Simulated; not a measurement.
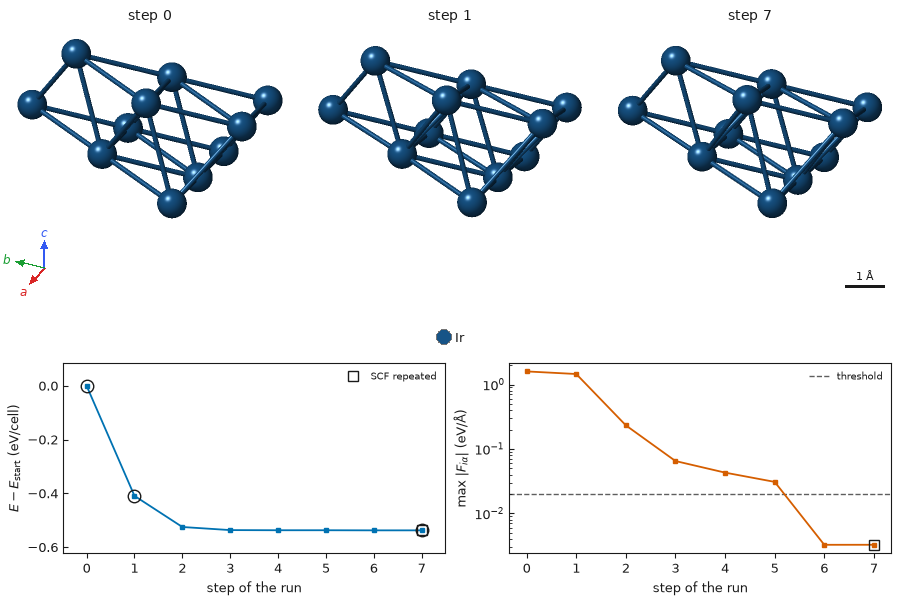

Frames of a constrained relaxation of a slab of composition Ir (cut from the Fm-3m phase), marked on the history of the run. Style: ball-and-stick. Shown: the atoms within 4.2 Å of the atom that moves most (axes of the 1 × 3 repeat of the cell, outlined in the plane, without the vacuum (origin shifted)), from a free direction.

Case: stripe over 2 of 6 cells, two steps. 12 atoms are held fixed.

The calculation used DFT PBE, scalar-relativistic, plane waves, PAW.

Input file:
```yaml
crystal:
  lattice:
    - [16.4218237481, 0.0, 0.0]
    - [0.0, 2.7369706247, 0.0]
    - [0.0, 0.0, 19.7413219545]
  atoms:
    - { symbol: Ir, position: [0.0, 0.0, 0.0759827535] }
    - { symbol: Ir, position: [0.0833333333, 0.5, 0.1740172465] }
    - { symbol: Ir, position: [0.1666666667, 1.0, 0.0759827535] }
    - { symbol: Ir, position: [0.25, 0.5, 0.1740172465] }
    - { symbol: Ir, position: [0.3333333333, 1.0, 0.0759827535] }
    - { symbol: Ir, position: [0.4166666667, 0.5, 0.1740172465] }
    - { symbol: Ir, position: [0.5, 0.0, 0.0759827535] }
    - { symbol: Ir, position: [0.5833333333, 0.5, 0.1740172465] }
    - { symbol: Ir, position: [0.6666666667, 1.0, 0.0759827535] }
    - { symbol: Ir, position: [0.75, 0.5, 0.1740172465] }
    - { symbol: Ir, position: [0.8333333333, 1.0, 0.0759827535] }
    - { symbol: Ir, position: [0.9166666667, 0.5, 0.1740172465] }
    - { symbol: Ir, position: [0.0, 0.0, 0.2720517395] }
    - { symbol: Ir, position: [0.0833333333, 0.5, 0.3700862325] }
    - { symbol: Ir, position: [0.1666666667, 1.0, 0.2720517395] }
    - { symbol: Ir, position: [0.25, 0.5, 0.3700862325] }
    - { symbol: Ir, position: [0.3333333333, 1.0, 0.2720517395] }
    - { symbol: Ir, position: [0.4166666667, 0.5, 0.3700862325] }
    - { symbol: Ir, position: [0.5, 0.0, 0.2720517395] }
    - { symbol: Ir, position: [0.5833333333, 0.5, 0.3700862325] }
    - { symbol: Ir, position: [0.6666666667, 1.0, 0.2720517395] }
    - { symbol: Ir, position: [0.75, 0.5, 0.3700862325] }
    - { symbol: Ir, position: [0.8333333333, 1.0, 0.2720517395] }
    - { symbol: Ir, position: [0.9166666667, 0.5, 0.3700862325] }
    - { symbol: Ir, position: [0.0, 0.0, 0.4681207254] }
    - { symbol: Ir, position: [0.1666666667, 1.0, 0.4681207254] }
basis:
  ecutwfc: 420
kpoints:
  mp_grid: { grid: [2, 12, 1] }
hamiltonian:
  xc: pbe
scf:
  occupations: { method: gaussian, width: 0.1 }
output:
  forces: true
  eigenvalues: true
  populations: true
  write_density: true
  write_potential: true
  elf: true
  volumetric_format: npy
relax:
  adjacent_minimum: "off"
  f_tol: 0.02
  max_steps: 45
  constraints: [{ sites: [0, 1, 2, 3, 4, 5, 6, 7, 8, 9, 10, 11] }]
efield:
  axis: 3
  dipole_correction: true
  ramp_width: 0.04
```

Launched with:
```bash
dft run input.yaml --threads 4 --pin off --max-ram 11264MiB --backend cpu --events-out ev --progress --plain --runs-dir out
```

> Describe the path.

The largest moves, 0.20 Å, are those of Ir25 and Ir26. Ir25 goes at 7° to the normal (−c side). The lattice vectors keep their values. Near-neighbour distances that change, for instance: Ir24–Ir25 2.737 → 2.613 Å, Ir14–Ir25 2.737 → 2.642 Å, Ir13–Ir24 2.737 → 2.811 Å, Ir13–Ir14 2.737 → 2.695 Å. The energy falls by 0.537 eV per cell of the calculation in 6 accepted moves (7 points after the start). Largest force component left free by the constraints: 1.6 eV/Å at the start, 0.0033 eV/Å at the end. 1 step only repeated the SCF at the same geometry. From step 0 to 1: Ir atoms move most (0.19 Å), energy −0.409 eV per cell of the calculation. From step 1 to 7: Ir14 moves most (0.08 Å), energy −0.128 eV per cell of the calculation.

The PBE relaxation behind this (26 atoms in its input) needed 20 min (wall time) on 4 threads of Arm Neoverse V2, with a peak memory of 5.3 GiB. The host was shared with other jobs. The program was a development build.
